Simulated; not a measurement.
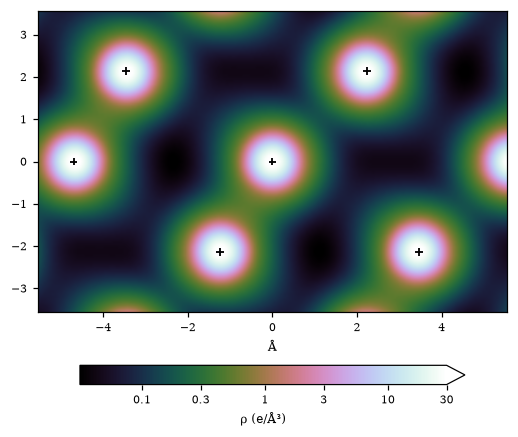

The valence electron density on a plane through atoms (crosses mark nuclei in the plane).

Level of theory: Kohn-Sham DFT of a periodic cell, LDA, built-in PAW.

Candidates:
A. Ge, a = 2.85 Å, b = 5.30 Å, c = 2.75 Å, α = 90.00°, β = 90.00°, γ = 90.00°. Space group Cmmm; a cell that goes back to a database of computed crystals (as listed there, or changed since), not necessarily the ambient phase; computed pressure about −8 GPa in this cell.
B. As, a = 3.71 Å, b = 3.71 Å, c = 10.40 Å, α = 90.00°, β = 90.00°, γ = 120.00°. Space group R-3m; not relaxed (largest force 0.5 eV/Å).

Question: Which candidate gave the map?

Answer: Candidate B: As on the (110) plane of the conventional cell, which holds As. As–As (2.47 Å): ρ is about 0.53 e/Å³ halfway.

Cost: of two timed runs behind this (LDA single point), the shorter needed 2.2 s of wall time and the longer 4.7 s, on 2 threads of AMD EPYC 7R43 (Zen 3) or Intel Xeon at 2.5 GHz (Skylake/Cascade Lake). Shared hosts; development build.
